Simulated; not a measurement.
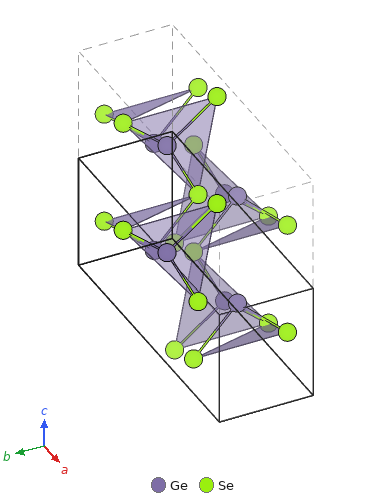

Polyhedral representation of a periodic structure, projected from a general direction. The drawing covers 1×1×2 cells, and the solid lines enclose one conventional unit cell. Some atoms of the next cells are drawn as well.

The composition is GeSe.

What are the neighbours of Ge?

Three Se in a trigonal pyramidal arrangement.

In how many dimensions do the bonds extend?

The contacts within bonding distance build GeSe layers parallel to (100).

The model was built from a structure listed in the Materials Project. Earlier steps of the study may have refined or changed the cell and positions. A calculation with the program used it as input.

Timing: the PBE single point behind this took 18 s (wall time) on one thread of Intel Xeon Platinum 8488C (Sapphire Rapids). Shared host; development build.
